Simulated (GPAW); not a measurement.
# Sn2Ir (Fm-3m) in GPAW: single point with PBE

Aim: the single point of Sn2Ir with PBE.

Program: GPAW 26.7.0. These are calculated values, not measurements. Logs are shortened: lines on timing, memory, paths and dates and some standing lists are left out, and cuts for length are marked. The log counts tension as positive stress, the text compression.

## Step 1: The crystal as given

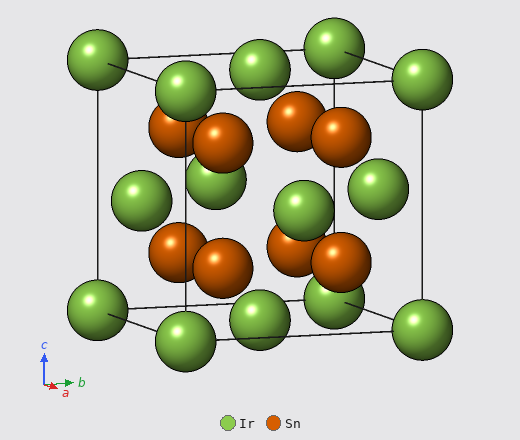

The structure, seen slightly off an axis (iridium green, tin orange).

## Step 2: Single point, PBE

run.py reads:

```python
from ase.dft.bandgap import bandgap
from ase.io import read, write
from ase.units import GPa
from gpaw import GPAW, PW

atoms = read('Sn2Ir.xyz')

calc = GPAW(mode=PW(600),
            xc='PBE',
            kpts={'size': (7, 7, 7), 'gamma': True},
            occupations={'name': 'methfessel-paxton', 'order': 0, 'width': 0.011},
            nbands=36,
            convergence={'density': 1e-05, 'energy': 1e-05},
            maxiter=150,
            txt='gpaw.txt')
atoms.calc = calc
energy = atoms.get_potential_energy()
forces = atoms.get_forces()
stress = atoms.get_stress()
calc.write('gs.gpw')
write('result.traj', atoms)
print(f'Energy: {energy:.6f} eV')
print('Forces (eV/A):')
print(forces.round(4))
print('Stress (GPa):', (stress / GPa).round(3))
print('Fermi level:', round(calc.get_fermi_level(), 4), 'eV')
print(f'Gap: {bandgap(calc)[0]:.4f} eV, direct: {bandgap(calc, direct=True)[0]:.4f} eV')
```

Sn2Ir.xyz reads:

```xyz
3
Lattice="0.0000000000 3.1690000000 3.1690000000 3.1690000000 0.0000000000 3.1690000000 3.1690000000 3.1690000000 0.0000000000" Properties=species:S:1:pos:R:3 pbc="T T T"
Ir     0.0000000000      0.0000000000      0.0000000000
Sn     4.7535000000      4.7535000000      4.7535000000
Sn     1.5845000000      1.5845000000      1.5845000000
```

Potentials or basis: GPAW PAW data sets (gpaw-data 1.2.1), pw.

On the command line:

```bash
$ OMP_NUM_THREADS=1 python run.py
```

gpaw.txt:

```text
__  _  _
 | _ |_)|_||  |
 |__||  | ||/\| - 26.7.0

Input parameters:
  mode=PW(ecut=600.0),
  convergence={'density': 1e-05, 'energy': 1e-05},
  kpts=MonkhorstPack(size=(7, 7, 7), gamma=True),
  maxiter=150,
  nbands=36,
  occupations=Occupations(name='methfessel-paxton', order=0, width=0.011),
  xc=XC(name='PBE')

Diagonalizing LCAO Hamiltonian
Converting LCAO to pw mode

                      Sn

            Sn

       Ir

Atoms  # Å, Bohr magnetons
|   | symbol |        x |        y |        z |    initial magnetic moments |
|---|--------|----------|----------|----------|-----------------------------|
| 0 |     Ir | 0.000000 | 0.000000 | 0.000000 | ( 0.0000,  0.0000,  0.0000) |
| 1 |     Sn | 4.753500 | 4.753500 | 4.753500 | ( 0.0000,  0.0000,  0.0000) |
| 2 |     Sn | 1.584500 | 1.584500 | 1.584500 | ( 0.0000,  0.0000,  0.0000) |

Unit cell  # Å
| periodic |        x |        y |        z |  lengths |    angles |
|----------|----------|----------|----------|----------|-----------|
|      yes | 0.000000 | 3.169000 | 3.169000 | 4.481643 | 60.000000 |
|      yes | 3.169000 | 0.000000 | 3.169000 | 4.481643 | 60.000000 |
|      yes | 3.169000 | 3.169000 | 0.000000 | 4.481643 | 60.000000 |

Number of symmetries: 48
Symmetry operations  # r_c * U_cc + t_c -> r_c
|    | kind |            matrix            |
|----|------|------------------------------|
|  0 |  σ   |  1, 0, 0,  1, 0,-1,  1,-1, 0 |
|  1 |  C2  |  1, 0, 0,  1,-1, 0,  1, 0,-1 |
|  2 |  E   |  1, 0, 0,  0, 1, 0,  0, 0, 1 |
|  3 |  σ   |  1, 0, 0,  0, 0, 1,  0, 1, 0 |
|  4 |  C4  |  1, 0,-1,  1, 0, 0,  1,-1, 0 |
|  5 |  S6  |  1, 0,-1,  1,-1, 0,  1, 0, 0 |
|  6 |  σ   |  1, 0,-1,  0, 1,-1,  0, 0,-1 |
|  7 |  C3  |  1, 0,-1,  0, 0,-1,  0, 1,-1 |
|  8 |  S6  |  1,-1, 0,  1, 0, 0,  1, 0,-1 |
|  9 |  C4  |  1,-1, 0,  1, 0,-1,  1, 0, 0 |
| 10 |  C3  |  1,-1, 0,  0,-1, 1,  0,-1, 0 |
| 11 |  σ   |  1,-1, 0,  0,-1, 0,  0,-1, 1 |
| 12 |  σ   |  0, 1, 0,  1, 0, 0,  0, 0, 1 |
| 13 |  C4  |  0, 1, 0,  0, 1,-1, -1, 1, 0 |
| 14 |  C3  |  0, 1, 0,  0, 0, 1,  1, 0, 0 |
| 15 |  S6  |  0, 1, 0, -1, 1, 0,  0, 1,-1 |
| 16 |  C2  |  0, 1,-1,  1, 0,-1,  0, 0,-1 |
| 17 |  σ   |  0, 1,-1,  0, 1, 0, -1, 1, 0 |
| 18 |  S4  |  0, 1,-1,  0, 0,-1,  1, 0,-1 |
| 19 |  C4  |  0, 1,-1, -1, 1, 0,  0, 1, 0 |
| 20 |  C3  |  0, 0, 1,  1, 0, 0,  0, 1, 0 |
| 21 |  σ   |  0, 0, 1,  0, 1, 0,  1, 0, 0 |
| 22 |  S6  |  0, 0, 1,  0,-1, 1, -1, 0, 1 |
| 23 |  C4  |  0, 0, 1, -1, 0, 1,  0,-1, 1 |
| 24 |  S4  |  0, 0,-1,  1, 0,-1,  0, 1,-1 |
| 25 |  C3  |  0, 0,-1,  0, 1,-1,  1, 0,-1 |
| 26 |  C2  |  0, 0,-1,  0,-1, 0, -1, 0, 0 |
| 27 |  S6  |  0, 0,-1, -1, 0, 0,  0,-1, 0 |
| 28 |  S4  |  0,-1, 1,  1,-1, 0,  0,-1, 0 |
| 29 |  C4  |  0,-1, 1,  0, 0, 1, -1, 0, 1 |
| 30 |  C2  |  0,-1, 1,  0,-1, 0,  1,-1, 0 |
| 31 |  σ   |  0,-1, 1, -1, 0, 1,  0, 0, 1 |
| 32 |  C3  |  0,-1, 0,  1,-1, 0,  0,-1, 1 |
| 33 |  S6  |  0,-1, 0,  0, 0,-1, -1, 0, 0 |
| 34 |  S4  |  0,-1, 0,  0,-1, 1,  1,-1, 0 |
| 35 |  C2  |  0,-1, 0, -1, 0, 0,  0, 0,-1 |
| 36 |  C2  | -1, 1, 0,  0, 1, 0,  0, 1,-1 |
| 37 |  S6  | -1, 1, 0,  0, 1,-1,  0, 1, 0 |
| 38 |  S4  | -1, 1, 0, -1, 0, 1, -1, 0, 0 |
| 39 |  C3  | -1, 1, 0, -1, 0, 0, -1, 0, 1 |
| 40 |  S6  | -1, 0, 1,  0, 0, 1,  0,-1, 1 |
| 41 |  C2  | -1, 0, 1,  0,-1, 1,  0, 0, 1 |
| 42 |  C3  | -1, 0, 1, -1, 1, 0, -1, 0, 0 |
| 43 |  S4  | -1, 0, 1, -1, 0, 0, -1, 1, 0 |
| 44 |  C2  | -1, 0, 0,  0, 0,-1,  0,-1, 0 |
| 45 |  i   | -1, 0, 0,  0,-1, 0,  0, 0,-1 |
| 46 |  σ   | -1, 0, 0, -1, 1, 0, -1, 0, 1 |
| 47 |  C2  | -1, 0, 0, -1, 0, 1, -1, 1, 0 |

BZ-sampling:
  Number of BZ points: 343
  Number of IBZ points: 20

  Monkhorst-Pack size: [7, 7, 7]
  Monkhorst-Pack shift: [0, 0, 0]

K-points  # in reciprocal-cell coordinates
|     |                                coordinates |     weight |
|-----|--------------------------------------------|------------|
|   0 | (  0.00000000,   0.00000000,   0.00000000) | 0.00291545 |
|   1 | (  0.14285714,   0.14285714,   0.00000000) | 0.01749271 |
|   2 | (  0.14285714,   0.14285714,   0.14285714) | 0.02332362 |
|   3 | (  0.28571429,   0.14285714,   0.14285714) | 0.03498542 |
|   4 | (  0.28571429,   0.28571429,   0.00000000) | 0.01749271 |
|   5 | (  0.28571429,   0.28571429,   0.14285714) | 0.06997085 |
|   6 | (  0.28571429,   0.28571429,   0.28571429) | 0.02332362 |
|   7 | (  0.42857143,  -0.28571429,  -0.28571429) | 0.03498542 |
|   8 | (  0.42857143,   0.28571429,  -0.42857143) | 0.13994169 |
|   9 | (  0.42857143,   0.28571429,  -0.28571429) | 0.06997085 |
| ... |                                            |            |
|  19 | (  0.42857143,   0.42857143,   0.42857143) | 0.02332362 |

Plane wave coefficients: 2141
Cutoff: 600.0 eV

Spin-components: 1 (collinear spins)
Bands:           36
Projectors:      18
Spin-degeneracy: 2
Datatype:        complex128

Parallelization:
  kpt:    1
  domain: 1
  band:   1

Density:
  Valence electrons: 43.0
  Components: 1
  Grid points: [27 27 27]
  Charge: 0.0  # |e|

Potential:
  Grid points: [27 27 27]

species:
  Ir:
    name:    Iridium
    Z:       77.0
    valence: 15
    core:    62
    charge:  0.0  # [|e|]
    compensation charges:
      type: gauss
      rc: 0.40  # [Å]
      lmax: 2
    cutoffs:
      filter: 2.40  # [Å]
      core: 2.36  # [Å]
    projectors
    | kind |    occ | energy [eV] | rcut [Å] |
    |------|--------|-------------|----------|
    |   6s |  2.000 |      -6.307 |    1.296 |
    |   5p |  6.000 |     -54.741 |    1.328 |
    |   6p |  0.000 |      -1.224 |    1.328 |
    |   5d |  7.000 |      -7.169 |    1.286 |
    |    s |        |      20.905 |    1.296 |
    |    d |        |      20.043 |    1.286 |

    Using partial waves for Ir as LCAO basis

  Sn:
    name:    Tin
    Z:       50.0
    valence: 14
    core:    36
    charge:  0.0  # [|e|]
    compensation charges:
      type: gauss
      rc: 0.38  # [Å]
      lmax: 2
    cutoffs:
      filter: 2.23  # [Å]
      core: 2.35  # [Å]
    projectors
    | kind |    occ | energy [eV] | rcut [Å] |
    |------|--------|-------------|----------|
    |   5s |  2.000 |     -10.538 |    1.201 |
    |   5p |  2.000 |      -3.696 |    1.270 |
    |   4d | 10.000 |     -25.845 |    1.185 |
    |    s |        |      16.674 |    1.201 |
    |    p |        |      23.515 |    1.270 |
    |    d |        |       1.367 |    1.185 |

    Using partial waves for Sn as LCAO basis

Reference energy: -820506.235950  # eV

eigensolver:
  PPCG
  Converge bands: occupied
  niter=2

density mixing:
  MSR1-Mixer
  Pratt-step length: 0.05
  Maximum mixing coefficient: 0.75
  Old densities: 10
  SVD Regularization: 0.005
  Good broyden scale: 1.0
  Trust region scale: 1.0
  Backstep threshold: 4.0
  History deletion threshold: 6.0
  Fourier metric: weight=20.0, sigma=0.015

occupation numbers:
  Methfessel-Paxton:
    width: 0.0110  # eV
    order: 0

poisson solver:
  ecut: 4800.0  # eV

xc functional:
  name: PBE with 2 nearest neighbor stencil

convergence criteria:
- Maximum integral of absolute [dens]ity change: 1e-05 electrons / valence electron
- Maximum [total energy] change in last 3 cyles: 1e-05 eV / valence electron
- Maximum integral of absolute [eigenst]ate change: 4e-08 eV^2 / valence electron
maximum number of iterations: 150

SCF iterations
|iter     | |      energy | eigst |  dens |
|---------|-|-------------|-------|-------|
|iter:   1| |  -18.980290 | +0.35 |       |
|iter:   2| |  -18.806562 | -1.68 | -1.27 |
|iter:   3| |  -18.341335 | -2.04 | -1.33 |
|iter:   4| |  -18.304221 | -2.95 | -1.65 |
|iter:   5| |  -18.308353 | -3.08 | -1.95 |
|iter:   6| |  -18.310278 | -4.15 | -2.53 |
|iter:   7| |  -18.310596 | -4.65 | -2.98 |
|iter:   8| |  -18.310604c| -6.15 | -3.81 |
|iter:   9| |  -18.310605c| -7.51c| -4.51 |
|iter:  10| |  -18.310605c| -7.63c| -4.98 |
|iter:  11| |  -18.310605c| -8.24c| -6.20c|

Converged in 11 steps
Energy contributions relative to reference atoms: (reference = -820506.235950)

Energy contributions:
  Kinetic:          24.017418
  Coulomb:         -19.821904
  Zero:             -0.306107
  External:          0.000000
  Xc:              -22.199956
  Entropy:          -0.000112
  Spinorbit:         0.000000
  ----------------------------
  Free energy:     -18.310661
  Extrapolated:    -18.310605

dipole moment: (-22.827652, -22.827652, -22.827652)  # |e|*Ang

Fermi level: 9.255
Eigenvalues  # (at kpt = [0.000, 0.000, 0.000])
| band index |      eig [eV] | occ [0-2] |
|------------|---------------|-----------|
|          0 |       -39.243 |     2.000 |
|        ... |               |           |
|         12 |       -11.840 |     2.000 |
|         13 |        -2.229 |     2.000 |
|         14 |         4.909 |     2.000 |
|         15 |         4.909 |     2.000 |
|         16 |         4.909 |     2.000 |
|         17 |         7.143 |     2.000 |
|         18 |         7.143 |     2.000 |
|         19 |         7.154 |     2.000 |
|         20 |        12.919 |     0.000 |
|         21 |        12.919 |     0.000 |
|         22 |        12.919 |     0.000 |
|         23 |        13.239 |     0.000 |
|         24 |        13.239 |     0.000 |
|         25 |        13.239 |     0.000 |
|         26 |        13.885 |     0.000 |
|         27 |        13.885 |     0.000 |
|        ... |               |           |
|         35 |        26.419 |     0.000 |

No gap
No difference between direct/indirect transitions

Forces  # eV/Ang
|        x |        y |        z |
|----------|----------|----------|
| -0.00000 | -0.00000 | -0.00000 |  # Ir   0
|  0.00000 | -0.00000 | -0.00000 |  # Sn   1
| -0.00000 |  0.00000 |  0.00000 |  # Sn   2

Stress tensor  # eV/Ang^3
|         x |         y |         z |
|-----------|-----------|-----------|
| -0.028077 | -0.000000 |  0.000000 |
| -0.000000 | -0.028077 |  0.000000 |
|  0.000000 |  0.000000 | -0.028077 |

# Writing to gs.gpw (mode='')
```

Wall time 31 s (1 thread of Arm Neoverse V2, shared host); peak memory 0.2 GiB.

Results:

| Item | Value |
| --- | --- |
| Free energy | -18.3107 eV |
| Pressure | 4.5 GPa |
| Band gap on the k mesh | none (metal or under the smearing width) |

Spin-orbit coupling is left out, which matters for the levels of Ir.
